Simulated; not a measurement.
## Si: single-point calculation

- system: Si (Imma, 2 atoms in the cell)
- method: DFT, PBE, plane waves, PAW, no spin polarisation

The structure derives from an entry of the Crystallography Open Database. Some settings of this run were made unusual or wrong on purpose.

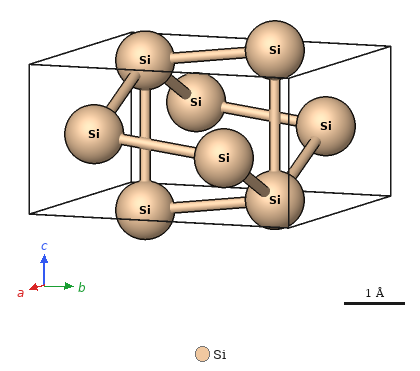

*The structure (ball-and-stick view of the cell 2 times as large as that of the calculation, set on its symmetry axes, seen slightly off an axis). An atom can appear more than once, as a periodic image.*

## Input file
```yaml
crystal:
  lattice:
    - [-2.251, 2.3685, 1.275]
    - [2.251, -2.3685, 1.275]
    - [2.251, 2.3685, -1.275]
  atoms:
    - { symbol: Si, position: [0.807, 0.557, 0.25] }
    - { symbol: Si, position: [0.193, 0.443, 0.75] }
kpoints:
  mp_grid: { grid: [16, 16, 16] }
scf:
  occupations: { method: gaussian, width: 5.0 }
  max_iter: 60
hamiltonian:
  xc: pbe
  pseudopotentials: { kind: paw }
output:
  forces: true
  stress: true
  eigenvalues: true
  efg: { contact_densities: true }
basis:
  ecutwfc: 800
```

Hardware: 1 thread of Arm Neoverse V1, 24 GiB of memory available, shared host.

Run as:
```bash
dft run input.yaml --threads 1 --pin off --max-ram 2048MiB --backend cpu --events-out ev --progress --plain --runs-dir out
```

## Log
```
band count auto-derived: 14 (N_el = 8.0; filled up to band 4; 8 by the electrons, moments and atoms)
Engine: dft, aarch64-unknown-linux-gnu
Pseudopotentials: kind: paw
Pseudopotential: Si, paw, valence charge 4, recommended cutoff 420 eV (normal), Si.paw
Functional definition: PBE
  parameter kappa = 0.804
  parameter beta = 0.06672455060314922
  exchange = pbe_x(kappa = kappa, mu = beta*pi^2/3)
  correlation = pbe_c(beta = beta)
Crystal: 2 atoms, lattice volume = 27.191 Å³
Basis set: ecut = 800 eV, 1389 PW (Γ), exchange–correlation on 72×72×72 points (8 copies of the dense FFT grid, shifted against one another)
Bands: 14, of which v1, the nominal top of the filled ones, is band 4 counted from 1 (3 counted from 0)
Symmetry: 8 space group operations
Space group: Imma (ITA 74), of the structure as read, at distance tolerance 3.0e-5 Å
k-points: 621 of 4096
Non-local potential: Si, projectors of the file, l = 0: 2, l = 1: 2, l = 2: 2
PAW form: soft (Blöchl's): semilocal exchange-correlation on the pseudo side does not see the compensation charge
PAW one-centre angular grid: Si, 110 points (default); XC on 64 Gauss nodes
Initial density: superposition of atomic densities (neutral atoms: chi_scale 0, normalization atom), corrected by the library's trained network
Initial wavefunctions: pseudopotential atomic-orbital guess
Functional: x = pbe(κ = 0.804, μ = 0.2195149727645171), c = pbe(β = 0.06672455060314922)
SCF iter   1: F=—  HF=-1275.621426 eV  |F-HF|=—  |Δ(HF+E_count)|=         —  Δρ=5.66e-3  dr2=5.66e-3  ethr=1.77e-3  ⟨swp⟩=4.2  Hψ=50200  notcnv=0
preconditioner: auto → none  [metal: Δε(μ)=0.005 eV  Ē_g=16.326 eV  σ=5.000 eV  W_gap=0.00  n_scr=4 (ndim 8)  ℏωp=20.1 eV  f_vac=0.000  D(μ)=0.78/eV (n_scr^D=4)  sad-step TF]
SCF iter   2: F=—  HF=-1275.621252 eV  |F-HF|=—  |Δ(HF+E_count)|=   1.74e-4  Δρ=3.36e-3  dr2=1.99e-3  ethr=7.07e-5  ⟨swp⟩=1.0  Hψ=13662  notcnv=0
SCF iter   3: F=—  HF=-1275.621111 eV  |F-HF|=—  |Δ(HF+E_count)|=   1.41e-4  Δρ=1.53e-4  dr2=4.84e-6  ethr=2.49e-5  ⟨swp⟩=1.0  Hψ=8694  notcnv=0
SCF iter   4: F=—  HF=-1275.621113 eV  |F-HF|=—  |Δ(HF+E_count)|=   1.95e-6  Δρ=2.44e-5  dr2=7.81e-8  ethr=6.05e-8  ⟨swp⟩=2.6  Hψ=13565  notcnv=0
iter 5 did not close the SCF: its close was put off for the readings that it lacked (scf_convergence_deferred on its scf_iter line)
SCF iter   5: F=-1275.621113 eV  HF=-1275.621113 eV  |F-HF|=1.54e-9  |Δ(HF+E_count)|=   1.89e-7  Δρ=3.65e-6  dr2=3.97e-9  ethr=9.76e-10  ⟨swp⟩=2.2  Hψ=13106  notcnv=0
SCF iter   6: F=-1275.621113 eV  HF=-1275.621113 eV  |F-HF|=9.64e-11  |Δ(HF+E_count)|=   1.10e-9  Δρ=8.96e-7  dr2=2.00e-10  ethr=4.96e-11  ⟨swp⟩=1.7  Hψ=25830  notcnv=0
SCF 1 converged in 6 iterations: F = -1275.621113 eV  dr2 = 2.00e-10
  greatest PAW one-centre occupation: 0.646 electrons in one spin orbital (limit 2), on the Si atom at site 1 (counted from 0), in its partial waves of l = 0
```

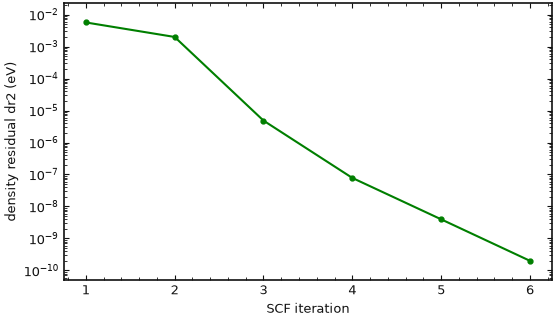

*Convergence of the self-consistent field: density residual dr2 against the SCF iteration.*

The residual falls at every step.

```
SCF converged after 6 iterations
Free energy (F): -1275.621113 eV
Harris-Foulkes:  -1275.621113 eV  (|F-HF|=9.64e-11)
Internal energy: -1265.864210 eV  (E = F + TS)
E sigma→0 (E₀):  -1270.742662 eV
Entropy (-TS):   -9.756903 eV (-4878.452 meV/atom)
Fermi energy:    11.170009 eV
--- Per-component energies (eV) ---
  E_band       = 48.311640
  E_kinetic    = 92.056443
  E_local      = 3.346494  (includes V_loc(G=0)·N_el)
  E_nonlocal   = 51.711899
  E_hartree    = 1.704420
  E_xc         = -113.453442
  E_vxc        = -97.598766  (∫ρ·V_xc dr)
  E_paw        = -1025.186630  (= ΣΔE_a)
  E_vpaw       = -4.613291  (= ΣTr[D̂ρ^β])
  E_aug_tail   = 0.000001  (compensation charges beyond the density's cutoff)
  E_ewald      = -276.043396
  E_smearing   = -9.756903  (= −TS)
  E_closure    = 0.000000  (closes the sum)
  Σ components = -1275.621113   (vs F -1275.621113, Δ=0.00e0)
--- Forces (eV/Å), atoms counted from 1 ---
  atom   1  Si     0.00000000     0.00000000    -0.10261298
  atom   2  Si     0.00000000     0.00000000     0.10261298
  max |Σ_I F_I| component: 1.39e-17 eV/Å
--- Stress (GPa, compression-positive) ---
       31.931005       0.000000       0.000000
        0.000000      37.618954       0.000000
        0.000000       0.000000      30.113410
  P = ⅓ Tr σ = 33.2211 GPa (332.211 kbar)
--- PAW observables at the nuclei: V_zz in 10²¹ V/m², potentials from the cell's mean, atoms counted from 1 ---
  atom   1  Si V_zz =    -1.505457   η = 0.2360   by run symmetry: allowed
            electrostatic potential = -1363.476000 V   contact ρ = 12813.976791 e/Å³
  atom   2  Si V_zz =    -1.505457   η = 0.2360   by run symmetry: allowed
            electrostatic potential = -1363.476000 V   contact ρ = 12813.976791 e/Å³
--- Band table (eV; the first three rows and the last of 621) ---
  k-point 0: bands = ["-3.5366", "8.3173", "8.7518", "9.6368", "12.3477", "19.0196", "20.4030", "21.3159", "21.8926", "22.0476", "23.3202", "24.3739", "24.5544", "25.1345"]
  k-point 1: bands = ["-3.4837", "7.6382", "8.6258", "10.2208", "12.7482", "18.2992", "20.6800", "21.3452", "21.7820", "21.8924", "23.4528", "24.3579", "24.7876", "25.2270"]
  k-point 2: bands = ["-3.3251", "6.3852", "8.7368", "10.7862", "13.8601", "17.1646", "20.0565", "21.2078", "21.5411", "22.2925", "23.8502", "24.1314", "25.4109", "25.7116"]
  k-point 620: bands = ["2.0777", "3.0845", "3.5616", "3.8809", "17.0465", "17.7968", "25.5049", "26.1985", "26.2462", "26.4237", "27.2690", "27.4390", "27.9270", "28.5886"]
```

## Outcome

| quantity | value |
| --- | --- |
| outcome | converged |
| space group (tolerance 0.01 Å) | Imma (74) |
| electrons treated | 8 |
| free energy | −1275.6211 eV |
| Fermi energy | 11.170 eV |
| pressure | 33.22 GPa |
| largest force (length of the vector) | 0.103 eV/Å |
| wall time | 28 s |
| peak memory | 0.77 GiB |

## What went wrong

A setting was made wrong on purpose: a smearing of electronvolts (`scf.occupations`). So wide a smearing fills empty bands and washes out gaps and moments. The program still converged; that alone doesn't make its numbers results for the intended system.
